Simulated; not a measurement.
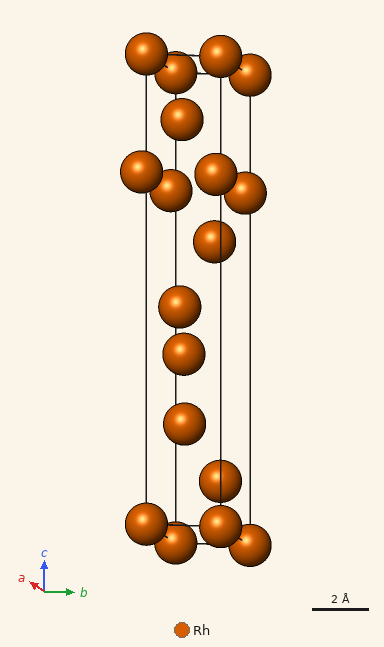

Spheres-only drawing of the structure, looking from a general direction. The unit cell is drawn as a box.

Rh, a = 2.69 Å, b = 2.69 Å, c = 17.55 Å, α = 90.00°, β = 90.00°, γ = 120.00°.

Run with DFT r2SCAN, scalar-relativistic, plane waves, PAW and these settings: plane-wave cutoff 500 eV, a 12×12×2 k-point grid, Gaussian smearing of 0.15 eV, no spin polarisation.

Question: Is it conducting or gapped at this level?

Answer: No gap: in this calculation bands cross the Fermi level.

Question: What pressure does the calculation give for this cell?

Answer: The computed pressure is 4.0 GPa (compressed: it would expand). The stress isn't hydrostatic: its largest component is 7.5 GPa in size.

Provenance: a structure listed in the Materials Project. The cell was then strained or its atoms displaced on purpose. An electronic-structure calculation with the program was run on it.

At this level of theory the run's own cell isn't at rest (forces up to 3.1 eV/Å), so its distances can differ from those at equilibrium, the more so the softer the solid.

Timing: the r2SCAN single point behind this (8 atoms in its input) took 1.9 min (wall time) on 2 threads of virtual AMD Turin (Zen 5), with a peak memory of 1.4 GiB. The command was `dft run input.yaml --threads 2 --pin off --max-ram 5120MiB --backend cpu --events-out ev --progress --plain --runs-dir out`. The host was shared with other jobs. The program was a development build.
